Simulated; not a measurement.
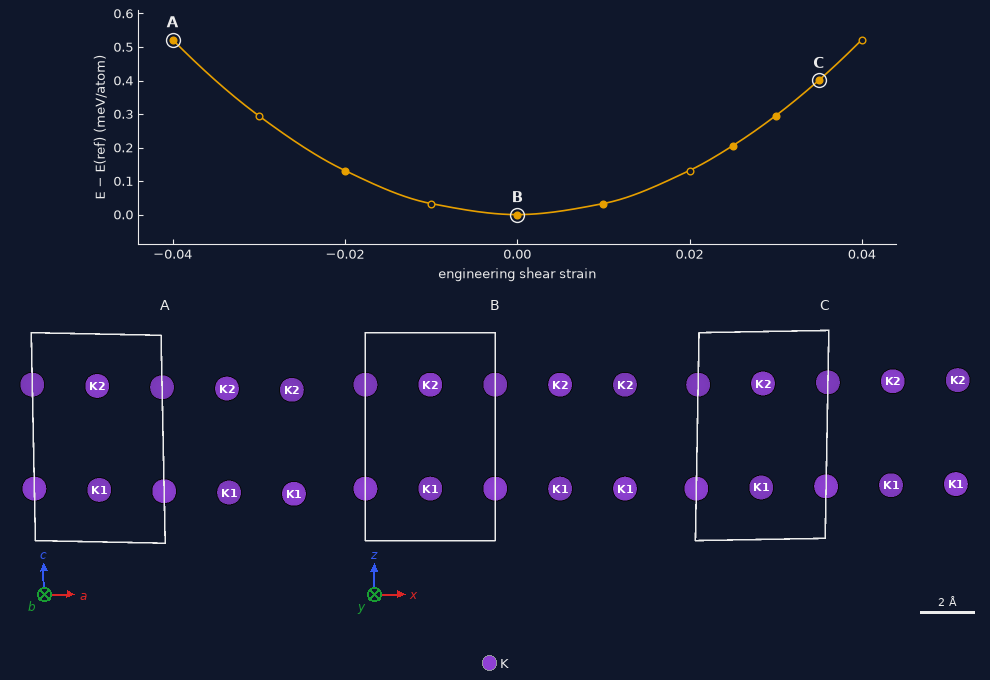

Energy scan for a crystal of K (Cmcm), in which the cell is strained in shear in the xz plane, with the atoms kept at their fractional coordinates. x, y and z are the Cartesian axes of the input. The lettered frames are marked on the plot. Hollow markers are points alike by symmetry, not computed again. A ball-and-stick model of the conventional cell (2 times the calculation's cell), repeated 2 × 2 × 1 with one cell outlined, seen along the b axis. Lengths and directions refer to the drawn axes.

All numbers below come from an electronic-structure code, DFT PBEsol, scalar-relativistic, plane waves, PAW. Set-up: plane-wave cutoff 420 eV; k-point mesh 12 × 12 × 6; occupations gaussian; smearing width 0.15 eV; no spin polarisation. Energies (free energies at the smearing named) are counted from the cell as listed in its source, which wasn't relaxed.

Q: What does the scan show?

A: The lowest computed point lies at the strain 0.00 (0.00 meV/atom). The curvature at zero strain, (1/V) d²E/dε², is about 1.4 GPa; it is C₅₅ with clamped ions. The distortion takes the space group from Cmcm to C2/c. At the strain −0.04 the cell of the drawing goes a 4.876 → 4.877 Å, c 7.812 → 7.813 Å, β 90.0° → 92.3°.

Run times: 7 of the runs behind this (PBEsol single point; inputs of 2 atoms) took 8.4 to 11 s of wall time each (median 10 s), on one thread (processor not recorded). Launch command: `dft run input.yaml --threads 1 --pin off --max-ram 1228MiB --backend cpu --events-out ev --progress --plain --runs-dir out`. The program was a development build.
